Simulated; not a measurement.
Input

```
crystal:
  lattice:
    - [-1.665, 1.665, 5.695]
    - [1.665, -1.665, 5.695]
    - [1.665, 1.665, -5.695]
  atoms:
    - { symbol: Ta, position: [0.0, 0.0, 0.0] }
    - { symbol: Ta, position: [0.75, 0.25, 0.5] }
    - { symbol: P, position: [0.5, 0.5, 0.0] }
    - { symbol: P, position: [0.25, 0.75, 0.5] }
basis:
  ecutwfc: 500
  fft_grid_basis: typed
kpoints:
  mp_grid: { grid: [14, 14, 14] }
hamiltonian:
  xc: r2scan
scf:
  occupations: { method: gaussian, width: 0.05 }
output:
  forces: true
  stress: true
  eigenvalues: true
  bader: true
  write_density: true
  volumetric_format: npy
  elf: true
```

Command:

```sh
dft run input.yaml --threads 1 --pin off --max-ram 2560MiB --backend cpu --events-out ev --progress --plain --runs-dir out
```

The picture shows the conventional cell (a = 3.33 Å, b = 3.33 Å, c = 11.39 Å, α = 90.00°, β = 90.00°, γ = 90.00°).

Space group I4_1/amd; the calculation finds a residual pressure of about 17 GPa at this fixed cell. So large a residual pressure suggests that the database cell is idealised or belongs to other conditions.

Theory: DFT r2SCAN, scalar-relativistic, plane waves, PAW.

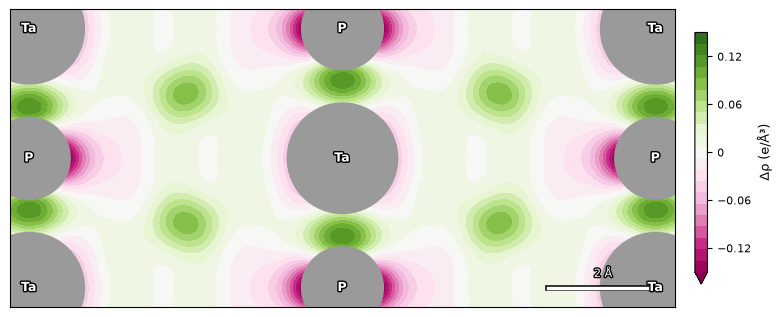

TaP. Bonding charge density, ρ(crystal) − Σ ρ(neutral atoms): a map on the (110) plane of the conventional cell, with grey discs over the atomic cores. Cores are masked to 1.0 Å (Ta) and 0.8 Å (P).

Core electrons are frozen (PAW), so the fields are smoothed inside the atomic spheres.

> Where does charge go when the atoms form this crystal?

P–Ta (2.35 Å): Δρ is +0.09 e/Å³ at the midpoint (close to a masked core, so read it with care). Ta–Ta (3.30 Å): Δρ is +0.02 e/Å³ at the midpoint (this contact isn't in the plane drawn). Over the whole cell, outside the masked cores, the largest gain, 0.12 e/Å³, lies 1.0 Å from a phosphorus nucleus and 1.4 Å from a tantalum one, and the largest loss lies at the edge of the masked core of P. The rearranged charge, half the integral of |Δρ|, is about 0.25 e an atom. Bader charges: Ta +1.20 and P −1.20 e.

> Metal or insulator at this level?

It is a metal at this level of theory.

The run behind this (4 atoms in its input) took 67 s (wall time) on one thread of Intel Xeon 6975P-C (Granite Rapids). The host was shared, and the program was a development build.
